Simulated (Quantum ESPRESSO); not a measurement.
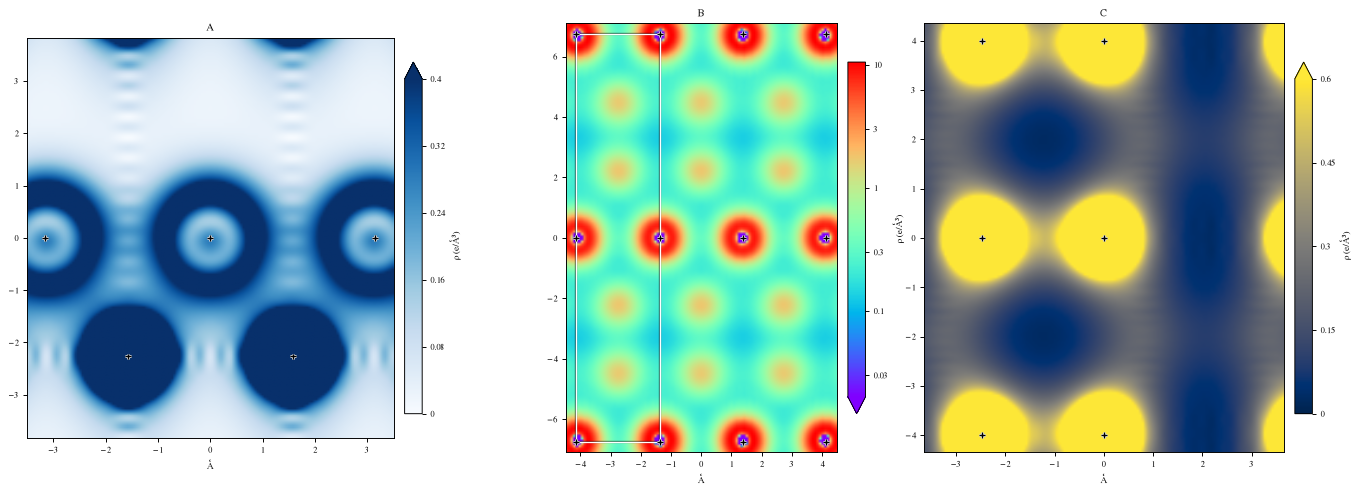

The valence pseudo-density of 3 systems, each on a plane through atoms (crosses mark nuclei in the plane).

Method: Kohn-Sham DFT of a periodic cell, PBEsol, GBRV 1.5 PBEsol (Quantum ESPRESSO 7.5).

System 1: CuTe, the (010) plane of the conventional cell. Space group Pmmn; computed pressure about −2 GPa in this cell.

System 2: PdRh, the (100) plane of the conventional cell. Space group R-3m; a structure from a database of computed crystals, not necessarily the ambient phase; computed pressure about −11 GPa in this cell.

```cif
data_structure
_symmetry_space_group_name_H-M 'P 1'
_symmetry_Int_Tables_number 1
_cell_length_a 2.7584
_cell_length_b 2.7584
_cell_length_c 13.4857
_cell_angle_alpha 90.000
_cell_angle_beta 90.000
_cell_angle_gamma 120.000
_cell_volume 88.86
loop_
_atom_site_label
_atom_site_type_symbol
_atom_site_fract_x
_atom_site_fract_y
_atom_site_fract_z
_atom_site_occupancy
Pd1 Pd 0.00000 0.00000 0.00000 1
Pd2 Pd 0.66667 0.33333 0.33333 1
Pd3 Pd 0.33333 0.66667 0.66667 1
Rh1 Rh 0.33333 0.66667 0.16667 1
Rh2 Rh 0.00000 0.00000 0.50000 1
Rh3 Rh 0.66667 0.33333 0.83333 1
```

System 3: Ge, the (11̄0) plane of the conventional cell. Space group P6₃/mmc; a structure from a database of computed crystals, not necessarily the ambient phase.

```
Ge
1.0
     3.99759    0.00000    0.00000
    -1.99879    3.46201    0.00000
     0.00000    0.00000    6.59938
Ge
4
Direct
  0.33333 0.66667 0.93710
  0.66667 0.33333 0.43710
  0.33333 0.66667 0.56290
  0.66667 0.33333 0.06290
```

Question: Which map belongs to which system?

Answer: Panel A is system 1, CuTe: the plane holds Te and Cu. Te–Te (3.16 Å): the density is about 0.22 e/Å³ at the midpoint. Panel B is system 2, PdRh: the plane holds Pd and Rh. Pd–Pd (2.76 Å): ρ at the midpoint is about 0.3 e/Å³. Panel C is system 3, Ge: the plane holds Ge. Ge–Ge (2.47 Å): ρ at the midpoint is about 0.49 e/Å³.

Time and hardware: 3 timed runs behind this (PBEsol single point; inputs of 2 to 4 atoms) took 34 s to 2.1 min of wall time each, on 2 MPI ranks of Arm Neoverse V1 or Arm Neoverse V2. The hosts were shared with other jobs.
